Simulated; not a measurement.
A series of calculations on SnO$_{2}$

Part 1: Relaxation

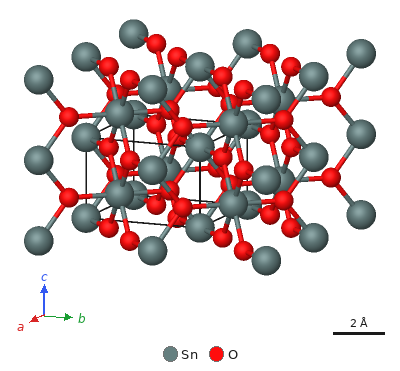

This is the input geometry for a relaxation of crystalline SnO2 (set up in Pnnm) (coarse preliminary run). Style: ball-and-stick. Shown: the cell of the calculation, repeated 2 × 2 × 2 with one cell outlined, slightly off an axis.

Level of theory: DFT r2SCAN, scalar-relativistic, plane waves, PAW.

The input:
```yaml
crystal:
  lattice:
    - [4.788004, 0.0, 0.0]
    - [0.0, 4.866582, 0.0]
    - [0.0, 0.0, 3.240898]
  atoms:
    - { symbol: Sn, position: [0.5, 0.5, 0.5] }
    - { symbol: Sn, position: [0.0, 0.0, 0.0] }
    - { symbol: O, position: [0.291855, 0.321042, 0.0] }
    - { symbol: O, position: [0.791855, 0.178958, 0.5] }
    - { symbol: O, position: [0.208145, 0.821042, 0.5] }
    - { symbol: O, position: [0.708145, 0.678958, 0.0] }
basis:
  ecutwfc: 500
kpoints:
  mp_grid: { grid: [4, 4, 6] }
hamiltonian:
  xc: r2scan
scf:
  occupations: { method: gaussian, width: 0.1 }
output:
  forces: true
  stress: true
  eigenvalues: true
relax:
  adjacent_minimum: "off"
  f_tol: 0.05
  max_steps: 80
  cell: { stress_tol: 0.5 }
```

Launched with:
```bash
dft run input.yaml --threads 2 --pin off --max-ram 5120MiB --backend cpu --events-out ev --progress --plain --runs-dir out
```

What does the optimiser find from here?

The largest moves relative to the cell, 0.092 Å, are those of O3, O4, O5 and O6. O3 goes along [1 −1 0]. Sn stays in place. The volume changes by −4.0 %, with a 4.788 → 4.759 Å (−0.6 %), b 4.867 → 4.759 Å (−2.2 %), c 3.241 → 3.200 Å (−1.2 %). Near-neighbour distances that change, for instance: Sn1–O4 2.096 → 2.057 Å, Sn1–O3 2.092 → 2.067 Å. The space group, which depends on the tolerance, stays Pnnm (No. 58). The energy falls by 98.2 meV per cell of the calculation in 3 accepted moves (4 points after the start). Largest force component: 0.13 eV/Å at the start, 0.039 eV/Å at the end. The pressure goes from −8.21 to 0.02 GPa. The SCF was repeated once at an unchanged geometry on a basis and grid sized afresh for the cell, which shifted the energy by 1.6 meV per cell of the calculation at most.

History of the run:

| step | E − E(0), meV/atom | largest force component, eV/Å | pressure, GPa | volume, Å³/atom | note |
| --- | --- | --- | --- | --- | --- |
| 0 | 0.00 | 0.1258 | -8.21 | 12.586 |  |
| 1 | -15.00 | 0.0674 | 0.29 | 12.059 |  |
| 2 | -15.85 | 0.0647 | 0.12 | 12.073 |  |
| 3 | -16.64 | 0.0393 | 0.00 | 12.081 |  |
| 4 | -16.37 | 0.0394 | 0.02 | 12.081 | same geometry, new basis |

The end point in the same view:

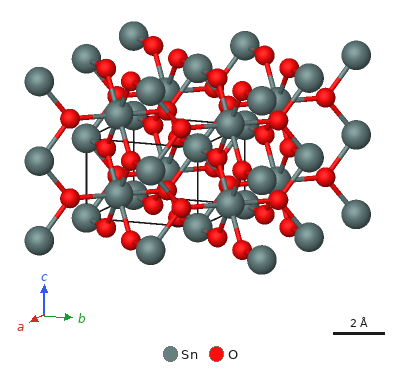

Part 2: Relaxation

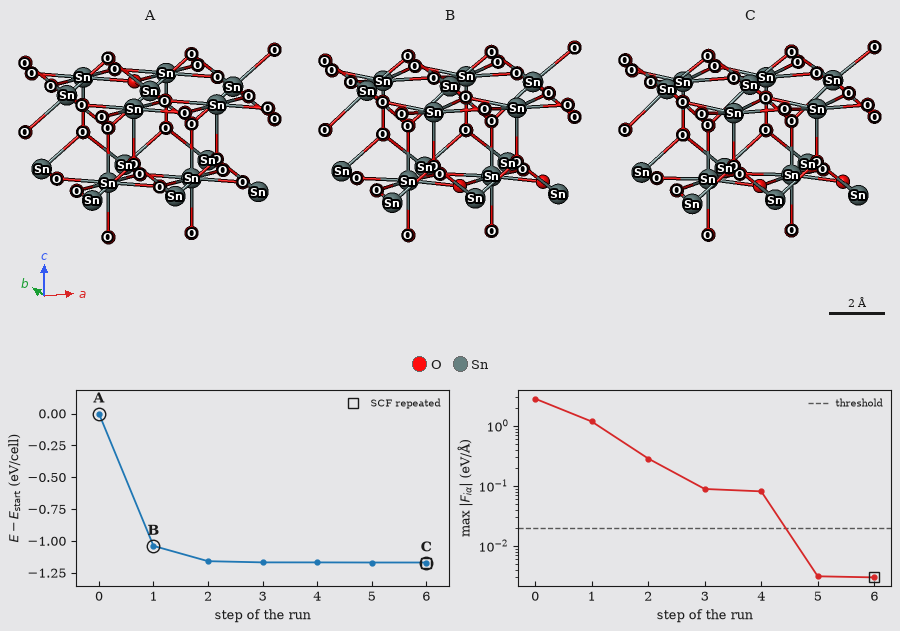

Frames of a relaxation of a slab of composition SnO2 (cut from the P4_2/mnm phase), marked on the history of the run. Style: ball-and-stick. Shown: the atoms within 5.8 Å of the atom that moves most (axes of the 2 × 1 repeat of the cell, outlined in the plane, without the vacuum), slightly off an axis.

Case: (1 1 0) slab, atoms relaxed. The slab is the (1 1 0) face of SnO2.

Theory: DFT r2SCAN, scalar-relativistic, plane waves, PAW.

Input file:
```yaml
crystal:
  lattice:
    - [3.2007107582, 0.0, 0.0]
    - [0.0, 6.7315686836, 0.0]
    - [0.0, 0.0, 27.7104094135]
  atoms:
    - { symbol: O, position: [0.0, 6.33268e-05, 0.2706564125] }
    - { symbol: O, position: [0.5, 0.6941148639, 0.3177941327] }
    - { symbol: Sn, position: [0.5, 2.5158e-05, 0.3178057772] }
    - { symbol: Sn, position: [0.0, 0.500025158, 0.3178057772] }
    - { symbol: O, position: [0.5, 0.3059354522, 0.3178174217] }
    - { symbol: O, position: [0.0, 0.9999869893, 0.3649551419] }
    - { symbol: O, position: [0.0, 0.5000884848, 0.3921192277] }
    - { symbol: O, position: [0.5, 0.1941400219, 0.4392569479] }
    - { symbol: Sn, position: [0.5, 0.5000503161, 0.4392685924] }
    - { symbol: Sn, position: [0.0, 5.03161e-05, 0.4392685924] }
    - { symbol: O, position: [0.5, 0.8059606102, 0.4392802369] }
    - { symbol: O, position: [0.0, 0.5000121473, 0.4864179571] }
    - { symbol: O, position: [0.0, 0.0001136428, 0.5135820429] }
    - { symbol: O, position: [0.5, 0.6941651799, 0.5607197631] }
    - { symbol: Sn, position: [0.5, 7.54741e-05, 0.5607314076] }
    - { symbol: Sn, position: [0.0, 0.5000754741, 0.5607314076] }
    - { symbol: O, position: [0.5, 0.3059857682, 0.5607430521] }
    - { symbol: O, position: [0.0, 3.73053e-05, 0.6078807723] }
    - { symbol: O, position: [0.0, 0.5001388009, 0.6350448581] }
    - { symbol: O, position: [0.5, 0.194190338, 0.6821825783] }
    - { symbol: Sn, position: [0.5, 0.5001006321, 0.6821942228] }
    - { symbol: Sn, position: [0.0, 0.0001006321, 0.6821942228] }
    - { symbol: O, position: [0.5, 0.8060109262, 0.6822058673] }
    - { symbol: O, position: [0.0, 0.5000624634, 0.7293435875] }
basis:
  ecutwfc: 500
kpoints:
  mp_grid: { grid: [8, 4, 1] }
hamiltonian:
  xc: r2scan
scf:
  occupations: { method: gaussian, width: 0.05 }
output:
  forces: true
  eigenvalues: true
  write_density: true
  write_potential: true
  elf: true
  volumetric_format: npy
relax:
  adjacent_minimum: "off"
  f_tol: 0.02
  max_steps: 60
efield:
  axis: 3
  dipole_correction: true
  ramp_width: 0.04
```

Launched with:
```bash
dft run input.yaml --threads 2 --pin off --max-ram 5120MiB --backend cpu --events-out ev --progress --plain --runs-dir out
```

Describe the path.

Answer. The largest moves relative to the structure's centre, 0.24 Å, are those of Sn3 and Sn21. Sn21 goes along the normal (+c). Largest moves by element: Sn 0.24 Å, O 0.14 Å. The cell stays as it was. Near-neighbour distances that change, for instance: O19–Sn21 2.066 → 2.163 Å, Sn21–O24 2.066 → 1.979 Å, O18–Sn22 2.059 → 1.989 Å, O20–Sn21 2.059 → 2.120 Å. Among the angles between lasting bonds that change: O20–Sn22–O23 180.0° → 163.9°, O18–Sn22–O20 90.0° → 98.1°, Sn21–O24–Sn21 101.5° → 108.0°. The energy falls by 1.169 eV per cell of the calculation in 5 accepted moves (6 points after the start). Largest force component: 2.8 eV/Å at the start, 0.003 eV/Å at the end. 1 step only repeated the SCF at the same geometry. The run took 30 min on 2 threads of Intel(R) Xeon(R) Processor @ 2.50GHz (Skylake/Cascade Lake) (shared host), peak memory 3.1 GiB. Energy changes below include the shifts from bases selected anew. From step 0 to 1: Sn atoms move most (0.18 Å), energy −1.039 eV per cell of the calculation. From step 1 to 6: Sn atoms move most (0.06 Å), energy −0.130 eV per cell of the calculation.

| step | E − E(0), meV/atom | largest force component, eV/Å | note |
| --- | --- | --- | --- |
| 0 | 0.00 | 2.8304 |  |
| 1 | -43.27 | 1.1809 |  |
| 2 | -48.27 | 0.2856 |  |
| 3 | -48.66 | 0.0888 |  |
| 4 | -48.67 | 0.0811 |  |
| 5 | -48.70 | 0.0031 |  |
| 6 | -48.70 | 0.0030 | same geometry, SCF repeated |

Part 3: A change

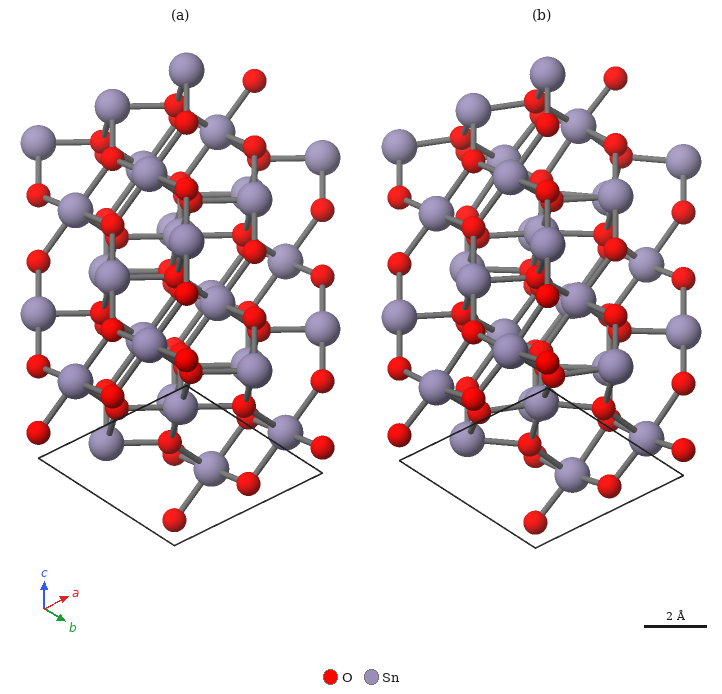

Left: a (1 1 0) slab of SnO$_{2}$ as cut from the relaxed bulk. Right: the same structure after one change, at the same scale. Style: ball-and-stick. Shown: the 2 × 1 repeat of the cell, outlined in the plane, without the vacuum, from a free direction.

All numbers below come from DFT r2SCAN, scalar-relativistic, plane waves, PAW. Set-up: plane-wave cutoff 500 eV; occupations gaussian; no spin polarisation. The k-mesh is chosen for each cell (6×6×8, 8×4×1). Smearing widths differ between the runs.

The atoms of the slab are relaxed at the bulk's in-plane cell.

> And its effect?

The surface energy (mean of the two faces) falls from 1.75 to 1.31 J/m². The top spacing, between the O and Sn2O2 planes, goes from 1.31 to 1.32 Å (+1.0 %), the bottom one (O to Sn2O2) from 1.31 to 1.32 Å (+1.0 %). The lattice vectors keep their values. The largest moves relative to the structure's centre, 0.24 Å, are those of Sn atoms. Largest moves by element: Sn 0.24 Å, O 0.14 Å. Among the bonded contacts that change: O–Sn 2.064 → 1.979 to 2.163 Å.
